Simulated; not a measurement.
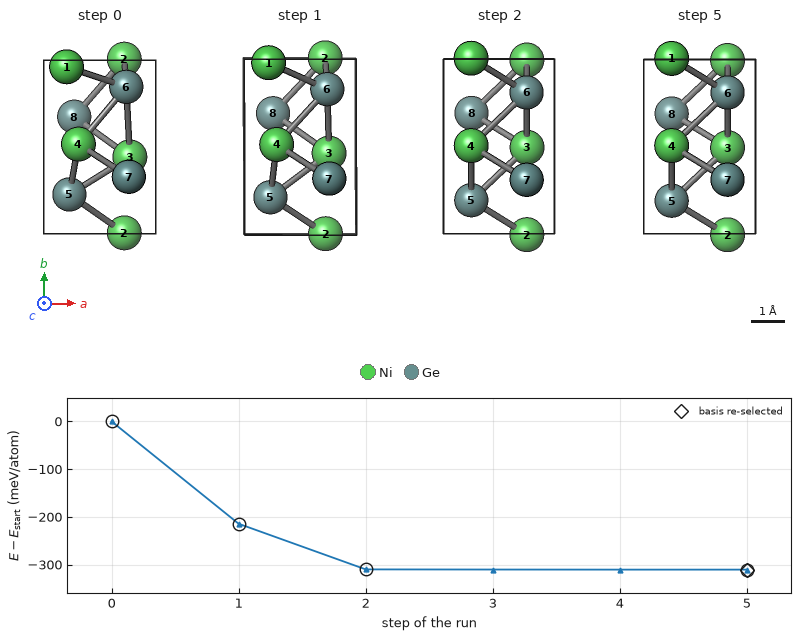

Frames of a relaxation of a crystal of NiGe (set up in P1), marked on the history of the run. The picture is a ball-and-stick view of the cell of the calculation, reduced to other axes, seen along the c axis. Lengths and directions refer to the drawn axes.

Case: all atoms moved at random, sigma 0.15 Å for each component; relaxed back.

Theory: DFT PBE, scalar-relativistic, plane waves, PAW. Set-up: plane-wave cutoff 420 eV; k-point mesh 6 × 10 × 6; occupations gaussian; smearing width 0.15 eV; no spin polarisation; cell and atoms relaxed; force threshold 0.01 eV/Å; at most 80 steps.

**Describe the path.**

The atom that moves furthest relative to the cell is Ni1 (0.31 Å along [3 3 −1]). By element the largest moves are Ni 0.31 Å, Ge 0.23 Å. The drawn cell changes at constant volume: a 3.481 → 3.473 Å (−0.2 %), b 5.397 → 5.416 Å (+0.4 %), c 5.846 → 5.838 Å (−0.1 %). Some distances before and after: Ni3–Ge5 2.075 → 2.469 Å, Ni1–Ge7 2.852 → 2.469 Å, Ni3–Ge6 2.694 → 2.355 Å, Ni4–Ge7 2.719 → 2.415 Å. Among the angles between lasting bonds that change: Ge5–Ni3–Ge5 105.5° → 89.4°, Ge6–Ni3–Ge7 141.5° → 156.6°, Ge6–Ni1–Ge7 144.1° → 158.4°. The space group (tolerance 0.01 Å) goes from P1 (No. 1) to Pnma (No. 62). The energy falls by 310 meV per atom in 4 accepted moves (5 points after the start). Largest force component: 4.5 eV/Å at the start, 0.0034 eV/Å at the end. Pressure: 11.34 GPa at the start and −0.03 GPa at the end. At 1 point the geometry stayed and the basis and grid were re-selected for the new cell (energy shift of less than 0.05 meV per atom at most each time). Energy changes below include the shifts from bases selected anew. From step 0 to 1: Ni and Ge atoms move most (0.12 Å), volume +0.3 %, energy −214 meV per atom. From step 1 to 2: Ni atoms move most (0.19 Å), volume −0.6 %, energy −95.6 meV per atom. From step 2 to 5: volume +0.3 %, energy −0.5 meV per atom.

The PBE cell relaxation behind this (8 atoms in its input) took 9.1 min (wall time) on 2 threads of Arm Neoverse V2, with a peak memory of 1.3 GiB. Command: `dft run input.yaml --threads 2 --pin off --max-ram 5120MiB --backend cpu --events-out ev --progress --plain --runs-dir out`. The host was shared, and the program was a development build.
